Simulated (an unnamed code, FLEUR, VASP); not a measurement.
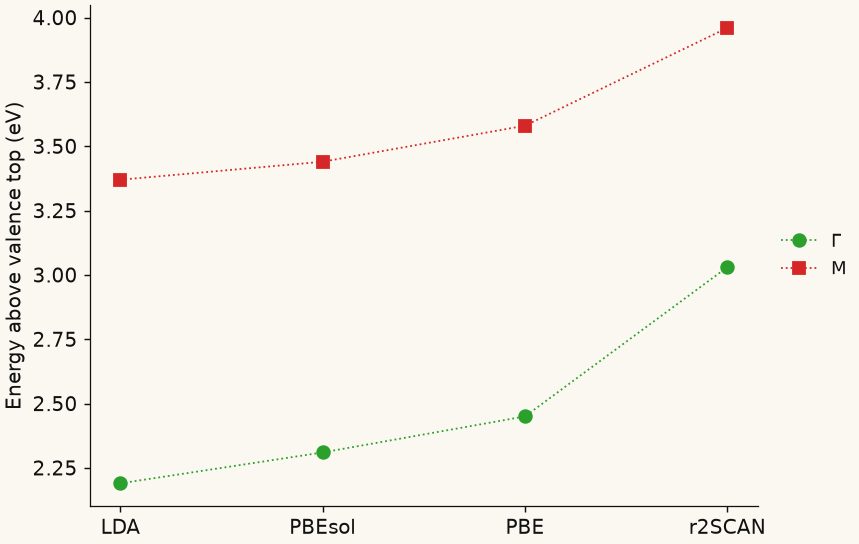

Lowest conduction level at each named k point, counted from the valence-band top at Γ, by several methods on one cell of wurtzite ZnS, space group P6_3mc (No. 186), 4 atoms in the cell, volume scaled by a factor 0.96; a = 3.759 Å, c = 6.150 Å (hexagonal axes). All runs are without spin-orbit coupling and carry no moments.

> How do the methods rank at Γ?

From low to high: LDA 2.19, PBEsol 2.31, PBE 2.45, r2SCAN 3.03 eV.

> Do the methods agree on which of these conduction levels is lowest?

Yes: all put it at Γ.

| method | program | Γ (eV) | M (eV) |
| --- | --- | --- | --- |
| LDA | unnamed-code LAPW | 2.19 | 3.37 |
| PBEsol | FLEUR | 2.31 | 3.44 |
| PBE | FLEUR | 2.45 | 3.58 |
| r2SCAN | VASP | 3.03 | 3.96 |

Settings. LDA: all-electron LAPW, 8×8×5 k mesh, Fermi-Dirac smearing of 0.05 eV (unnamed code). PBEsol: all-electron, 8×8×5 k mesh, Fermi-Dirac smearing of 0.05 eV (FLEUR). PBE: all-electron, 8×8×5 k mesh, Fermi-Dirac smearing of 0.05 eV (FLEUR MaX-R8.1 (later development tree)). r2SCAN: VASP PAW PBE potentials, release 64 (Zn, S), 8×8×5 k mesh, 520 eV cutoff, Fermi-Dirac smearing of 0.05 eV (VASP 6.6.1).

The runs come from different programs, which adds differences of its own. LDA, GGA and most meta-GGA functionals understate gaps. The usual form of ZnS is zincblende, though both occur. r2SCAN: the PAW data sets were made with another functional.

Wall-clock, with 4 atoms in the input: LDA single point in the unnamed code, 21 s on 2 threads. The hosts were shared, and the unnamed code was a development build.
